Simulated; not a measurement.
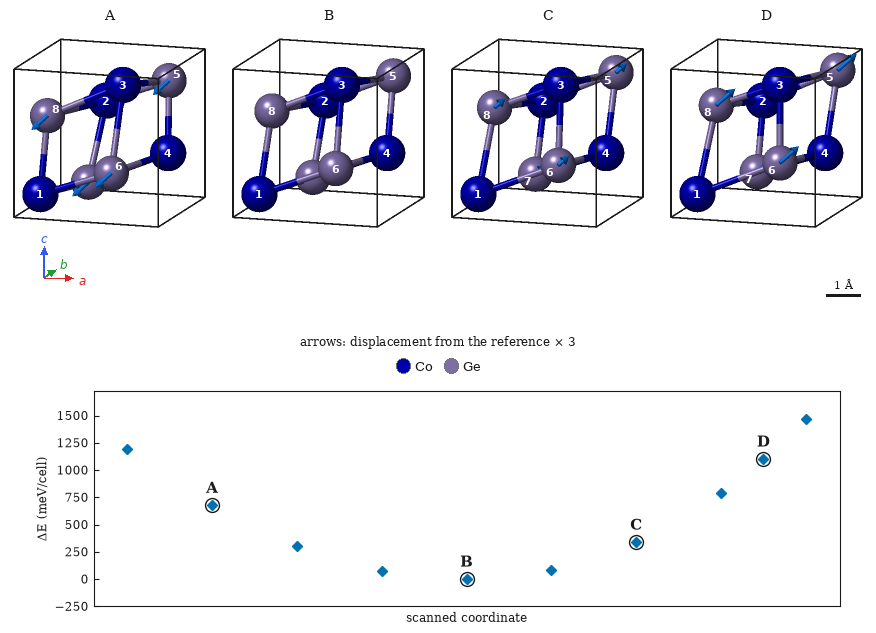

Frames of a one-coordinate scan of a crystal of CoGe (P2_13). A ball-and-stick model of the cell of the calculation, seen slightly off an axis. Blue arrows: displacements from the reference.

All numbers below come from an electronic-structure code, DFT PBEsol, scalar-relativistic, plane waves, PAW. Settings: plane-wave cutoff 420 eV; k-point mesh 10 × 10 × 10; occupations gaussian; smearing width 0.15 eV; no spin polarisation. Energies (free energies at the smearing named) are counted from the relaxed crystal.

Q: What is being scanned?

A: The whole Ge sublattice is shifted rigidly, towards the nearest copy of atom 1 (Co) at 2.360 Å, all else fixed. In the frames the displacement is −0.225 Å (A), 0.00 Å (B), 0.15 Å (C), 0.2625 Å (D). The lowest computed point lies at the displacement 0.00 Å (0 meV/cell). The curvature at zero is about 29 eV/Å² per cell. The well is lopsided: at ±0.3000 Å the energy is 1.2 times higher on the positive side. At the highest point the shortest interatomic distance is 2.06 Å, against 2.36 Å in the reference. The distortion takes the space group from P2_13 to R3.

Limits of the set-up: an element that often carries a moment was run without spin polarisation.

Cost: 10 of the runs behind this (PBEsol single point; inputs of 8 atoms) needed 26 to 36 s of wall time each (median 27 s), on 2 threads of Arm Neoverse V1 or Intel Xeon 6975P-C (Granite Rapids). Launch command: `dft run input.yaml --threads 2 --pin off --max-ram 5120MiB --backend cpu --events-out ev --progress --plain --runs-dir out`. The hosts were shared, so the times are rough. The program was a development build.
